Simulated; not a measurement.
System: SrCd.

```
CELL_PARAMETERS angstrom
3.94890 0.00000 0.00000
0.00000 3.94890 0.00000
0.00000 0.00000 3.94890
ATOMIC_POSITIONS crystal
Cd 0.00000 0.00000 0.00000
Sr 0.50000 0.50000 0.50000
```

Space group Pm-3m; computed pressure about 3 GPa in this cell.

Theory: Kohn-Sham DFT of a periodic cell, PBE, built-in PAW.

**Predict the valence pseudo-density and electron localisation function between the atoms.**

Sr–Cd (3.42 Å): ρ is about 0.1 e/Å³ halfway; the ELF is about 0.15 at the midpoint; no localised pair shows between them.

**Metal or insulator at this level of theory?**

It has no gap at the Fermi level in this calculation.

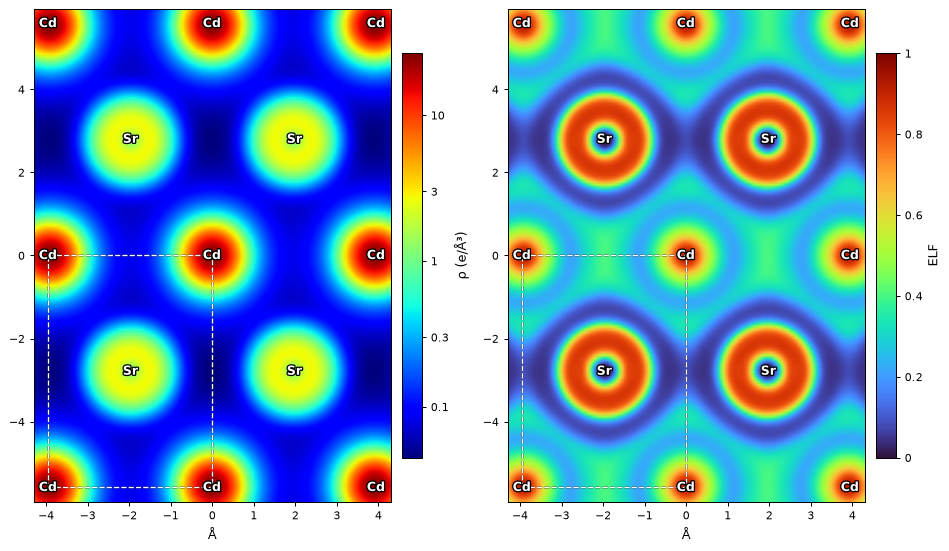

Computed valence pseudo-density and electron localisation function on the (011̄) plane of the conventional cell, in this order. 

In a PAW calculation such maps are meaningful between the atoms, not at the nuclei.

The PBE single point behind this (2 atoms in its input) took 1.1 s (wall time) on 2 threads of Arm Neoverse V1, with a peak memory of 0.3 GiB. The host was shared with other jobs. The program was a development build.
